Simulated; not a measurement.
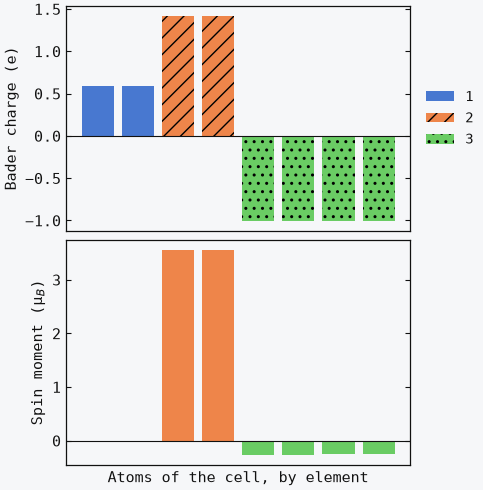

Bader charges of the atoms (positive: electrons lost), with their spin moments below.

Structure: TlCrS2, space group R3m, 8 atoms in the cell.

Level of theory: DFT with r2SCAN, PAW plane waves, Ueff = 6.79 eV on Cr d, spin-polarised, 3×5×6 k mesh, 500 eV cutoff.

Question: Which number is which element?

Answer: 1 is Tl; 2 is Cr; 3 is S. The Bader charges are Cr +1.42 e, Tl +0.59 e and S −1.00 e.

The atoms aren't at rest in this cell (largest force 1.0 eV/Å), so the relaxed material can differ. The cell is at 5 GPa in this functional. Spin-orbit coupling is left out, which matters for Tl.

Timing: the run behind this (8 atoms in its input) needed 6 min (wall time) on one thread (processor not recorded). The program was a development build.
